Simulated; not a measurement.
# Single-point calculation of Ti₆O (part 1 of 2)

System: Ti₆O (slab, 28 atoms in the cell).
Method: DFT PBE, scalar-relativistic, plane waves, PAW, no spin polarisation.

The structure derives from an entry of the Crystallography Open Database. It belongs to a series of runs on one base structure; here: (1 0 1) slab cut from the bulk. Figures and captions count atoms from 1; the log counts them from 0 in places.

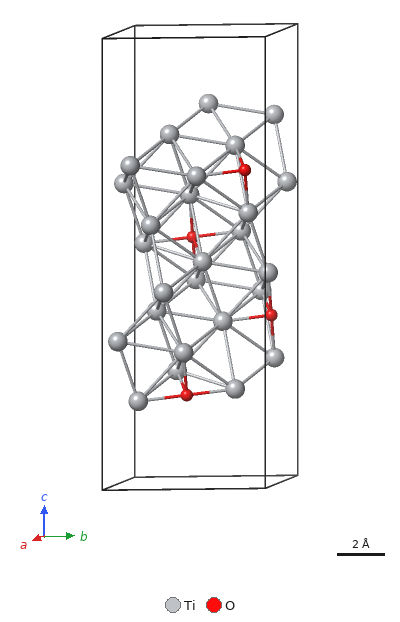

*The structure (ball-and-stick view of the cell of the calculation, with the vacuum cut short, seen slightly off an axis). An atom can appear more than once, as a periodic image.*

**Key numbers**

| quantity | value |
| --- | --- |
| outcome | converged |
| electrons treated | 312 |
| free energy | −62265.1126 eV |
| work function, top face | 3.29 eV |
| work function, bottom face | 3.29 eV |
| Fermi energy | 4.808 eV |
| gap on the k-point mesh | none (metallic) |
| work function (upper face) | 3.29 eV |
| largest force (length of the vector) | 1.242 eV/Å |
| hardware | 4 threads of Arm Neoverse V2, 24 GiB of memory available, shared host |
| wall time | 4.2 min (CPU time 17 min) |
| peak memory | 4.7 GiB |

**Remarks**

Warnings of the run: the exchange-correlation potential is rough where the density is thin.

**Input**
```yaml
crystal:
  lattice:
    - [5.114891964, 0.0, 0.0]
    - [-2.557445982, 6.4943488937, 0.0]
    - [0.0, 0.0, 27.3437492411]
  atoms:
    - { symbol: Ti, position: [0.7515633731, 0.171987228, 0.2742857219] }
    - { symbol: O, position: [0.7326124551, 0.4652249102, 0.2826819397] }
    - { symbol: Ti, position: [0.7136615371, 0.7584625924, 0.2910781576] }
    - { symbol: Ti, position: [0.331881272, 0.3260415806, 0.3135145768] }
    - { symbol: Ti, position: [0.2922196395, 0.9155787973, 0.3310866916] }
    - { symbol: Ti, position: [0.9056177258, 0.4800959333, 0.3527434317] }
    - { symbol: Ti, position: [0.8659560933, 0.06963315, 0.3703155465] }
    - { symbol: Ti, position: [0.4841758282, 0.6372121382, 0.3927519658] }
    - { symbol: O, position: [0.4652249102, 0.9304498204, 0.4011481836] }
    - { symbol: Ti, position: [0.4462739922, 0.2236875026, 0.4095444015] }
    - { symbol: Ti, position: [0.0644937271, 0.7912664909, 0.4319808207] }
    - { symbol: Ti, position: [0.0248320946, 0.3808037075, 0.4495529355] }
    - { symbol: Ti, position: [0.6382301809, 0.9453208435, 0.4712096756] }
    - { symbol: Ti, position: [0.5985685484, 0.5348580602, 0.4887817904] }
    - { symbol: Ti, position: [0.2167882833, 0.1024370484, 0.5112182096] }
    - { symbol: O, position: [0.1978373653, 0.3956747306, 0.5196144275] }
    - { symbol: Ti, position: [0.1788864473, 0.6889124129, 0.5280106453] }
    - { symbol: Ti, position: [0.7971061822, 0.2564914011, 0.5504470645] }
    - { symbol: Ti, position: [0.7574445497, 0.8460286177, 0.5680191793] }
    - { symbol: Ti, position: [0.370842636, 0.4105457537, 0.5896759195] }
    - { symbol: Ti, position: [0.3311810035, 8.29704e-05, 0.6072480342] }
    - { symbol: Ti, position: [0.9494007385, 0.5676619586, 0.6296844535] }
    - { symbol: O, position: [0.9304498204, 0.8608996408, 0.6380806713] }
    - { symbol: Ti, position: [0.9114989024, 0.1541373231, 0.6464768892] }
    - { symbol: Ti, position: [0.5297186374, 0.7217163113, 0.6689133084] }
    - { symbol: Ti, position: [0.4900570048, 0.311253528, 0.6864854232] }
    - { symbol: Ti, position: [0.1034550911, 0.8757706639, 0.7081421633] }
    - { symbol: Ti, position: [0.0637934586, 0.4653078806, 0.7257142781] }
basis:
  ecutwfc: 420
kpoints:
  mp_grid: { grid: [7, 6, 1] }
hamiltonian:
  xc: pbe
scf:
  occupations: { method: gaussian, width: 0.1 }
output:
  forces: true
  stress: true
  eigenvalues: true
  write_density: true
  write_potential: true
  elf: true
  volumetric_format: npy
efield:
  axis: 3
  dipole_correction: true
  ramp_width: 0.04
```

Run as:
```bash
dft run input.yaml --threads 4 --pin off --max-ram 10240MiB --backend cpu --events-out ev --progress --plain --runs-dir out
```

**The program's output**
```
Engine: dft, aarch64-unknown-linux-gnu
Pseudopotentials: kind: paw
Pseudopotential: Ti, paw, valence charge 12, recommended cutoff 420 eV (normal), Ti.paw
Pseudopotential: O, paw, valence charge 6, recommended cutoff 420 eV (normal), O.paw
Functional definition: PBE
  parameter kappa = 0.804
  parameter beta = 0.06672455060314922
  exchange = pbe_x(kappa = kappa, mu = beta*pi^2/3)
  correlation = pbe_c(beta = beta)
Crystal: 28 atoms, lattice volume = 908.302 Å³
Basis set: ecut = 420 eV, 17787 PW (Γ), exchange–correlation on 72×96×384 points (8 copies of the dense FFT grid, shifted against one another)
Bands: 188, of which v1, the nominal top of the filled ones, is band 156 counted from 1 (155 counted from 0)
Symmetry: 1 space group operations
Space group: P1 (ITA 1), of the structure as read, at distance tolerance 9.7e-5 Å
k-points: 22 of 42 (time reversal used)
Non-local potential: Ti, projectors of the file, l = 0: 3, l = 1: 2, l = 2: 3, l = 3: 1
Non-local potential: O, projectors of the file, l = 0: 2, l = 1: 2, l = 2: 1
PAW form: soft (Blöchl's): semilocal exchange-correlation on the pseudo side does not see the compensation charge
PAW one-centre angular grid: Ti, 590 points (default); XC on 64 Gauss nodes
PAW one-centre angular grid: O, 110 points (default); XC on 64 Gauss nodes
Initial density: superposition of atomic densities (neutral atoms: chi_scale 0, normalization atom), corrected by the library's trained network
Initial wavefunctions: pseudopotential atomic-orbital guess
Functional: x = pbe(κ = 0.804, μ = 0.2195149727645171), c = pbe(β = 0.06672455060314922)
SCF iter   1: F=—  HF=-62265.226345 eV  |F-HF|=—  |Δ(HF+E_count)|=         —  Δρ=9.51e-3  dr2=1.13e1  ethr=1.77e-3  p=-0.043 e·Å  D=-8.63e-3 V/Å  ΔV_dip=0.24 eV  dr2_dipole=7.78e0  V_vac-E_F(+/−)=3.56/3.32 eV  ⟨swp⟩=8.6  Hψ=19564  notcnv=0
efield: sawtooth ramp at fractional position 0.9800 (placed from the atoms, in the widest stretch of the axis that holds none; the zero of the levels goes with the place), width 0.0400; the density the first Hamiltonian is built on has a dipole p = -0.043 e·Å; the dipole correction subtracts the counter field D = -8.63e-3 V/Å, which shifts the + side's vacuum level by +0.24 eV against the − side's; the planar-averaged density in the ramp window peaks in size at 5.0e-5 e/Å³
preconditioner: auto → LDOS  [metal: Δε(μ)=0.001 eV  Ē_g=3.281 eV  σ=0.100 eV  W_gap=0.01  n_scr=190 (ndim 8)  ℏωp=13.0 eV  f_vac=0.458  D(μ)=30.75/eV (n_scr^D=218)  β→1.0]
SCF iter   2: F=—  HF=-62265.137043 eV  |F-HF|=—  |Δ(HF+E_count)|=   8.93e-2  Δρ=4.60e-3  dr2=5.96e-1  ethr=1.77e-3  p=-0.000 e·Å  D=-9.58e-5 V/Å  ΔV_dip=0.00 eV  dr2_dipole=2.68e-1  V_vac-E_F(+/−)=3.31/3.31 eV  ⟨swp⟩=2.0  Hψ=4930  notcnv=0  defer=140
SCF iter   3: F=—  HF=-62265.120917 eV  |F-HF|=—  |Δ(HF+E_count)|=   1.61e-2  Δρ=2.56e-3  dr2=8.12e-2  ethr=1.91e-4  p=-0.007 e·Å  D=-1.38e-3 V/Å  ΔV_dip=0.04 eV  dr2_dipole=3.52e-3  V_vac-E_F(+/−)=3.34/3.30 eV  ⟨swp⟩=2.0  Hψ=5506  notcnv=0  defer=257
SCF iter   4: F=—  HF=-62265.111781 eV  |F-HF|=—  |Δ(HF+E_count)|=   9.14e-3  Δρ=7.21e-4  dr2=6.34e-3  ethr=2.60e-5  p=-0.004 e·Å  D=-8.49e-4 V/Å  ΔV_dip=0.02 eV  dr2_dipole=3.99e-4  V_vac-E_F(+/−)=3.32/3.30 eV  ⟨swp⟩=2.9  Hψ=5686  notcnv=0  defer=54
SCF iter   5: F=—  HF=-62265.111732 eV  |F-HF|=—  |Δ(HF+E_count)|=   4.86e-5  Δρ=2.93e-4  dr2=1.25e-3  ethr=2.03e-6  p=-0.003 e·Å  D=-5.45e-4 V/Å  ΔV_dip=0.01 eV  dr2_dipole=3.41e-5  V_vac-E_F(+/−)=3.31/3.29 eV  ⟨swp⟩=3.0  Hψ=5439  notcnv=0  defer=54
SCF iter   6: F=—  HF=-62265.111860 eV  |F-HF|=—  |Δ(HF+E_count)|=   1.28e-4  Δρ=1.17e-4  dr2=3.14e-4  ethr=4.00e-7  p=-0.002 e·Å  D=-3.45e-4 V/Å  ΔV_dip=0.01 eV  dr2_dipole=3.60e-5  V_vac-E_F(+/−)=3.30/3.29 eV  ⟨swp⟩=2.0  Hψ=5242  notcnv=0  defer=54
SCF iter   7: F=—  HF=-62265.111898 eV  |F-HF|=—  |Δ(HF+E_count)|=   3.81e-5  Δρ=4.42e-5  dr2=3.26e-5  ethr=1.01e-7  p=-0.001 e·Å  D=-1.93e-4 V/Å  ΔV_dip=0.01 eV  dr2_dipole=1.61e-6  V_vac-E_F(+/−)=3.29/3.29 eV  ⟨swp⟩=2.0  Hψ=5263  notcnv=0  defer=54
SCF iter   8: F=—  HF=-62265.112563 eV  |F-HF|=—  |Δ(HF+E_count)|=   6.65e-4  Δρ=1.90e-5  dr2=5.51e-6  ethr=1.04e-8  p=-0.001 e·Å  D=-1.19e-4 V/Å  ΔV_dip=0.00 eV  dr2_dipole=1.23e-8  V_vac-E_F(+/−)=3.29/3.29 eV  ⟨swp⟩=2.0  Hψ=5259  notcnv=0  defer=54
SCF iter   9: F=—  HF=-62265.112565 eV  |F-HF|=—  |Δ(HF+E_count)|=   1.28e-6  Δρ=7.68e-6  dr2=7.48e-7  ethr=1.77e-9  p=-0.000 e·Å  D=-8.69e-5 V/Å  ΔV_dip=0.00 eV  dr2_dipole=2.92e-13  V_vac-E_F(+/−)=3.29/3.29 eV  ⟨swp⟩=2.0  Hψ=5263  notcnv=0  defer=54
SCF iter  10: F=—  HF=-62265.112565 eV  |F-HF|=—  |Δ(HF+E_count)|=   2.03e-7  Δρ=3.99e-6  dr2=1.74e-7  ethr=2.40e-10  p=-0.000 e·Å  D=-7.43e-5 V/Å  ΔV_dip=0.00 eV  dr2_dipole=7.58e-9  V_vac-E_F(+/−)=3.29/3.29 eV  ⟨swp⟩=2.9  Hψ=5418  notcnv=0  defer=54
SCF iter  11: F=-62265.112565 eV  HF=-62265.112565 eV  |F-HF|=2.04e-8  |Δ(HF+E_count)|=   5.46e-8  Δρ=1.31e-6  dr2=2.31e-8  ethr=3.21e-11  p=-0.000 e·Å  D=-7.10e-5 V/Å  ΔV_dip=0.00 eV  dr2_dipole=1.18e-12  V_vac-E_F(+/−)=3.29/3.29 eV  ⟨swp⟩=25.6  Hψ=30842  notcnv=0
SCF 1 converged in 11 iterations: F = -62265.112565 eV  dr2 = 2.31e-8
  greatest PAW one-centre occupation: 0.999 electrons in one spin orbital (limit 2), on the Ti atom at site 5 (counted from 0), in its partial waves of l = 0
```

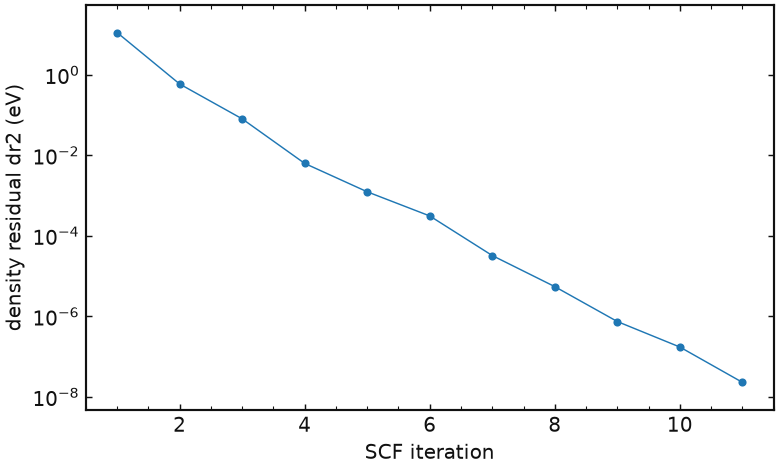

*Convergence of the self-consistent field: density residual dr2 against the SCF iteration.*

The residual falls at every step.

```
WARN: The output density's exchange-correlation potential varies sharply where the density is thin. Do not read a vacuum level from v_tot or v_xc, or from such a field of the output density. On a cell that repeats whose density bears no net charge and no dipole along the vacuum's axis use v_es (v_loc + v_h of the components); under efield.dipole_correction with no amplitude use v_es + v_field, which holds any external_charges[].barrier, or the levels of the report's work_function block, which leave it out; under a non-zero efield.amplitude the vacuum is tilted and has no level; on a cell that repeats and bears such a dipole with no correction it is tilted too, and efield.dipole_correction with no amplitude gives each side of its ramp a level where efield: is served; in a cell that repeats whose density bears a net charge (total_charge, or a fill off its count) it is curved and has none; of a slab under crystal.periodic whose density bears no net charge use v_es, which has a level on each side, short of where the two are joined; of another it falls or rises all the way out and has none; of a slab beside external_charges read slab_vacuum_level instead, which it has where they leave it neutral. The grid or the basis barely resolves most such structure, and the values can differ between equally converged runs; as a rule a tighter scf.convergence.dr2_threshold does not remove it. Where the density itself ripples (under the LDA too) a higher basis.ecutwfc lessens it. The files hold the spikes' plane waves up to the density's cutoff. Files: v_tot_of_output_density and the like, and their columns of v_z.tsv (output.write_potential); v_xc_of_output_density and the like, and their columns of v_comp_z.tsv (output.write_potential_components). Measured: with its Gaussian average of σ = 0.25 Å subtracted twice, the exchange-correlation potential is over 0.1 eV at 2208 of the grid points where the equally averaged density (valence and model cores) is under 1e-3 e/Å³, and 0.467 eV at the most among them, at an averaged density of 1.0e-7 e/Å³. The input density's (outcome.potential() and, of a run that writes arrays, v_tot and v_xc) is over 0.1 eV, so measured, at 14 points of its own thin density, 0.141 eV at the most. See output.write_potential in the manual, Limitations
SCF converged after 11 iterations
Free energy (F): -62265.112565 eV
Harris-Foulkes:  -62265.112565 eV  (|F-HF|=2.04e-8)
Internal energy: -62264.955517 eV  (E = F + TS)
E sigma→0 (E₀):  -62265.034041 eV
Entropy (-TS):   -0.157048 eV (-5.609 meV/atom)
Fermi energy:    4.807822 eV
Dipole field:    D = -0.000070 V/Å  (p = -0.000353 e·Å, saw-weighted, corrected)
Work function:   Φ+ = 3.2887 eV   Φ− = 3.2868 eV
Levels:          The Fermi level and band energies are counted from a zero that moves with the ramp; work functions are not
--- Per-component energies (eV) ---
  E_band       = -6441.102780
  E_kinetic    = 7219.973945
  E_local      = -354254.522408  (includes V_loc(G=0)·N_el)
  E_nonlocal   = 387.330507
  E_hartree    = 173868.460915
  E_xc         = -2624.753973
  E_vxc        = -3290.539713  (∫ρ·V_xc dr)
  E_paw        = -25772.714723  (= ΣΔE_a)
  E_vpaw       = -4240.289800  (= ΣTr[D̂ρ^β])
  E_aug_tail   = 0.012308  (compensation charges beyond the density's cutoff)
  E_efield     = 0.000000  (sawtooth field / dipole correction)
  E_vefield    = -0.001901  (∫n·V_field dr)
  E_ewald      = 138911.257912
  E_smearing   = -0.157048  (= −TS)
  E_closure    = -0.000000  (closes the sum)
  Σ components = -62265.112565   (vs F -62265.112565, Δ=0.00e0)
--- Forces (eV/Å), atoms counted from 1 ---
  atom   1  Ti    -0.14913283     0.98128204     0.74656226
  atom   2  O     -0.93018047    -0.73476891    -0.02144927
  atom   3  Ti     0.47658821    -0.80302338     0.69672097
  atom   4  Ti     0.21376113    -0.08067491     0.49390620
  atom   5  Ti     0.52367600     0.48671644    -0.22401007
  atom   6  Ti     0.00735968     0.28405970    -0.64250528
  atom   7  Ti    -0.05604066    -0.15063731    -0.45856603
  atom   8  Ti    -0.08836226     0.07572300    -0.39705728
  atom   9  O     -0.07597959    -0.02877444    -0.01202423
  atom  10  Ti    -0.02790548    -0.02865228    -0.23164485
  atom  11  Ti     0.15561574     0.00505968     0.03213941
  atom  12  Ti    -0.00810320     0.00854239     0.03225444
  atom  13  Ti     0.01120884     0.02225243    -0.02405164
  atom  14  Ti    -0.01862564    -0.02058732     0.07022060
  atom  15  Ti    -0.02998676     0.05338738    -0.00197846
  atom  16  O     -0.00975121     0.02128736    -0.00015645
  atom  17  Ti    -0.00234337    -0.04344182    -0.05422377
  atom  18  Ti     0.09337553     0.00900675    -0.04670440
  atom  19  Ti     0.01831112    -0.01043279     0.04042207
  atom  20  Ti    -0.06015968    -0.03822993     0.19302540
  atom  21  Ti    -0.14111143     0.07340588     0.32597863
  atom  22  Ti     0.08442619    -0.06201665     0.46336343
  atom  23  O      0.10048867    -0.02345280     0.28632220
  atom  24  Ti     0.14659276     0.13343072     0.71104501
  atom  25  Ti    -0.41093425    -0.14570161     0.29921547
  atom  26  Ti    -0.03766042     0.15584204    -0.63110686
  atom  27  Ti     0.14589254    -0.10308502    -0.78269760
  atom  28  Ti     0.06898502    -0.03651934    -0.86302871
  max |Σ_I F_I| component: 2.88e-5 eV/Å
--- Stress (GPa, compression-positive) ---
       -1.976176       0.375496       0.115546
        0.375496      -2.398443      -0.001722
        0.115546      -0.001722      -1.537151
  P = ⅓ Tr σ = -1.9706 GPa (-19.706 kbar)
--- Band table (eV; the first three rows and the last of 22) ---
```
